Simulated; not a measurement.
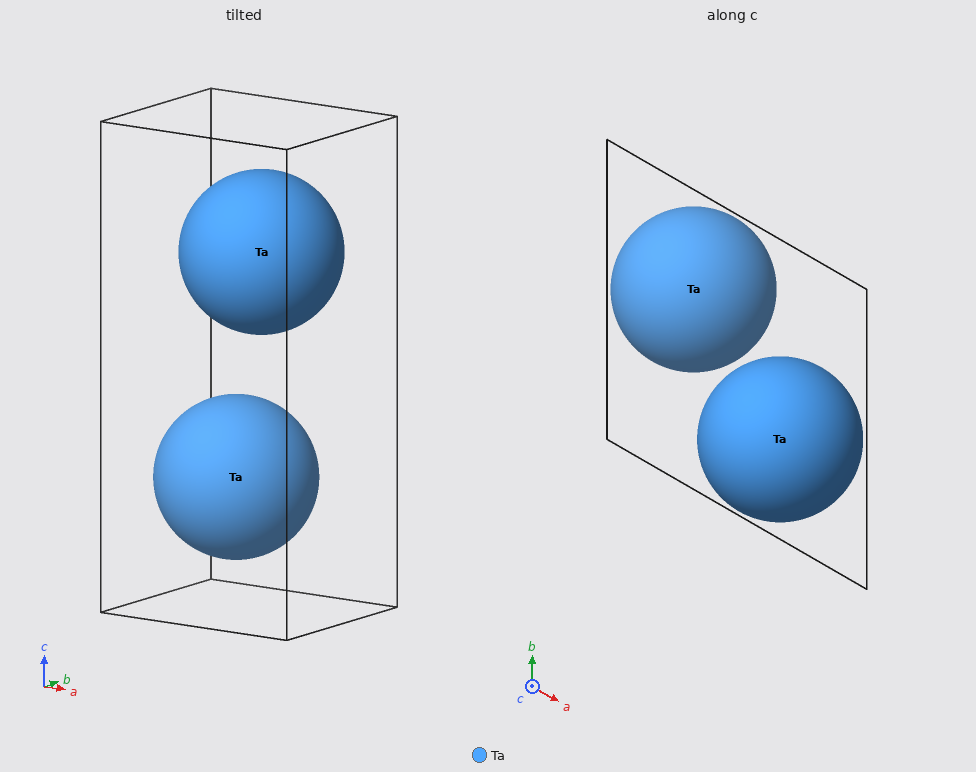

Spheres-only representation of a periodic structure, projected slightly off an axis and along the c axis. The edges of the simulation cell are marked.

The input file of the run:
```yaml
crystal:
  lattice:
    - [3.1045877564, 0.0, 0.0]
    - [-1.5522938782, 2.6886518653, 0.0]
    - [0.0, 0.0, 5.1181138697]
  atoms:
    - { symbol: Ta, position: [0.6666666667, 0.3333333333, 0.75] }
    - { symbol: Ta, position: [0.3333333333, 0.6666666667, 0.25] }
basis:
  ecutwfc: 500
kpoints:
  mp_grid: { grid: [24, 24, 12] }
hamiltonian:
  xc: r2scan
scf:
  occupations: { method: gaussian, width: 0.15 }
output:
  forces: true
  stress: true
  eigenvalues: true
  write_density: true
  write_potential: true
  elf: true
  volumetric_format: npy
```
Run as:
```sh
dft run input.yaml --threads 1 --pin off --max-ram 2560MiB --backend cpu --events-out ev --progress --plain --runs-dir out
```

Results below were computed with DFT r2SCAN, scalar-relativistic, plane waves, PAW; the settings were a basis cut at 500 eV, Brillouin-zone sampling on a 24×24×12 mesh, Gaussian smearing of 0.15 eV, no spin polarisation.

**How large a gap does the method give, if there is one?**

No gap: in this calculation bands cross the Fermi level.

**What pressure does the calculation give for this cell?**

The computed pressure is -21.8 GPa (stretched: it would shrink). The stress isn't hydrostatic: its largest component is 25.0 GPa in size.

It goes back to a structure listed in the Materials Project. The cell was then strained or its atoms displaced on purpose. An electronic-structure calculation with the program was run on it.

At this level of theory the run's own cell isn't at rest (stretched, at -22 GPa), so its distances can differ from those at equilibrium, the more so the softer the solid.

Time and hardware: the r2SCAN single point behind this (2 atoms in its input) took 63 s of wall time on one thread of Intel Xeon at 2.5 GHz (Skylake/Cascade Lake), with a peak memory of 0.67 GiB. The host was shared, and the program was a development build.
